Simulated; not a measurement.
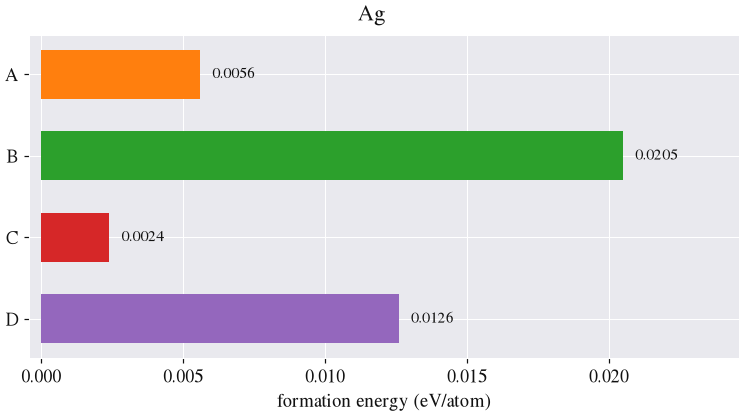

The figure shows the formation energies of the crystals made by putting other elements on the sites of Ag for Ag, space group P6_3/mmc (No. 194). The labels are replaced by letters. In alphabetical order the cases are: Au; Cd; Cu; Tl.

Structure:
```
CELL_PARAMETERS angstrom
2.93430 0.00000 0.00000
-1.46710 2.54120 0.00000
0.00000 0.00000 9.58260
ATOMIC_POSITIONS crystal
Ag 0.00000 0.00000 0.00000
Ag 0.00000 0.00000 0.50000
Ag 0.33333 0.66667 0.25000
Ag 0.66667 0.33333 0.75000
```

Calculation: elements put in turn on all sites of one element of the given relaxed cell, each crystal relaxed again keeping its symmetry; energy over elements is per atom, over the elements' standard states; plane waves with PAW datasets, Γ-centred k mesh; energies extrapolated to zero smearing. Level: PBE, no spin polarisation.

- wave cutoff: 420 eV

**Which letter stands for which element in place of Ag?**

A: Cu (0.0056 eV/atom); B: Tl (0.0205 eV/atom); C: Au (0.0024 eV/atom); D: Cd (0.0126 eV/atom).

Time and hardware: 5 timed runs behind this (PBE cell relaxation; inputs of 4 atoms) took 70 s to 2.7 min of wall time each (median 91 s), on one thread of Arm Neoverse V1 or Arm Neoverse V2. The hosts were shared, so the times are rough. The program was a development build.
